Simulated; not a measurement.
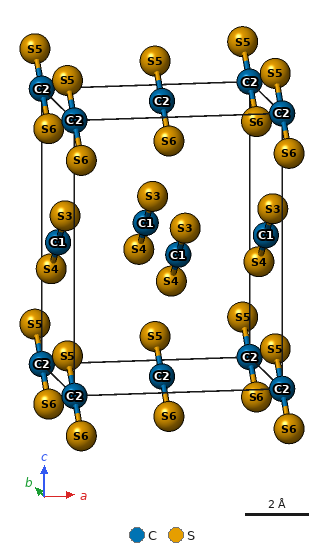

This is a symmetric starting cell of CS$_{2}$ (made from another compound by putting S in place of Se). Style: ball-and-stick. Shown: the conventional cell (2 times the calculation's cell), slightly off an axis. Lengths and directions refer to the drawn axes.

Computed with DFT PBE, scalar-relativistic, plane waves, PAW. Settings: plane-wave cutoff 420 eV; k-point mesh 6 × 6 × 4; occupations gaussian; smearing width 0.02 eV; no spin polarisation.

Change: All lengths are scaled by −1.6 % (volume −4.7 %), the atoms keeping their fractional coordinates. No relaxation follows. The starting cell wasn't computed here and needn't be at equilibrium, so the pressure needn't be due to the change alone.

Q: Predict the response.

A: The pressure is −1.5 GPa (not all of it need come from the change, since the unchanged cell can be under pressure at this level too). The principal stresses (compression positive) are 0.9 GPa along a, −2.3 GPa along c, −3.1 GPa along b. The largest forces, 1.2 eV/Å, act on S3, S4, S5 and S6; on S6 it points along [0 2 1]. Some distances before and after: C–S 1.612 → 1.586 Å. The space group stays Cmce (No. 64).

The changed structure in the same view:

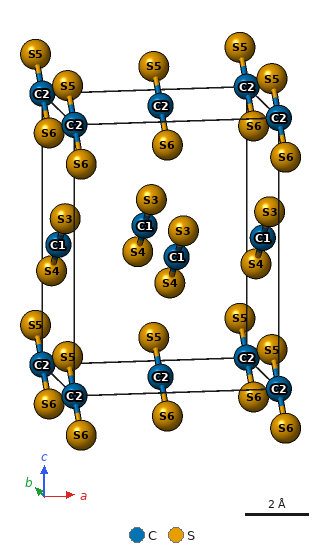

Run time: the PBE single point behind this (6 atoms in its input) needed 6.1 s on one thread (processor not recorded). The program was a development build.
